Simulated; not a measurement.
Input file:

```
crystal:
  lattice:
    - [0.0, 3.18, 3.18]
    - [3.18, 0.0, 3.18]
    - [3.18, 3.18, 0.0]
  atoms:
    - { symbol: Hg, position: [0.0, 0.0, 0.0] }
    - { symbol: Te, position: [0.5, 0.5, 0.5] }
hamiltonian:
  xc: pbe
  pseudopotentials: { kind: paw }
  dispersion: d4
kpoints:
  mp_grid: { grid: [7, 7, 7] }
scf:
  occupations: { method: fermi_dirac, width: 0.05 }
output:
  forces: true
  stress: true
  eigenvalues: true
  write_density: true
  write_potential: true
  elf: true
  volumetric_format: npy
relax:
  f_tol: 0.01
  max_steps: 40
  cell: { stress_tol: 0.05 }
```

Launched as:

```sh
dft run input.yaml --threads 2 --pin off --max-ram 5632MiB --backend cpu --events-out ev --progress --plain --runs-dir out
```

Below, planes, directions and counts refer to the conventional cell (a = 6.04 Å, b = 6.04 Å, c = 6.04 Å, α = 90.00°, β = 90.00°, γ = 90.00°).

The fields are those of the run's last geometry, not of the input's.

Space group Fm-3m.

Theory: Kohn-Sham DFT of a periodic cell, PBE with D4, built-in PAW.

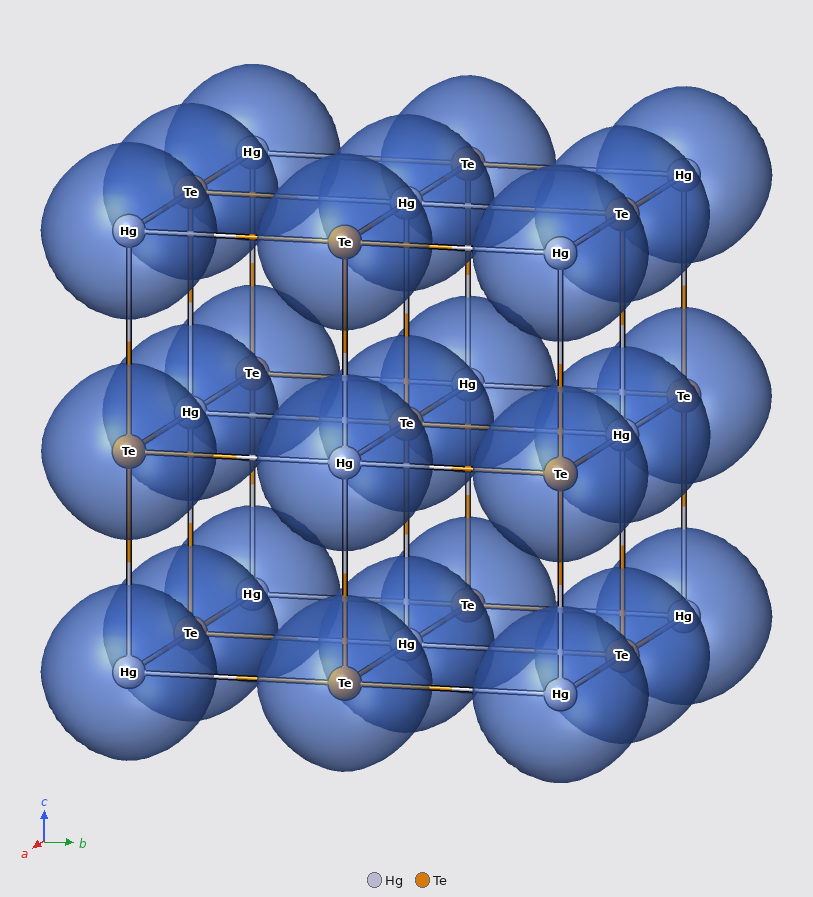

HgTe. Isosurface of the valence pseudo-density at 0.4 e/Å³ (blue), seen slightly off an axis. Sticks mark near contacts.

The density is the valence pseudo-density of a PAW calculation; it isn't the true density close to the nuclei.

**What does this surface tell about the bonding?**

At this value the density breaks into separate islands; it holds about 85 % of the electrons treated as valence (semicore included). It bridges none of the near contacts. It is pinched off along the sampled Hg–Te (3.02 Å) contacts. On the grid the lowest density along these lines, outside the cores, is 0.26 e/Å³ (Hg–Te, 3.02 Å).

The PBE+D4 cell relaxation behind this (2 atoms in its input) took 4.5 s of wall time on 2 threads of Arm Neoverse V2, with a peak memory of 0.35 GiB. The host was shared with other jobs. The program was a development build.
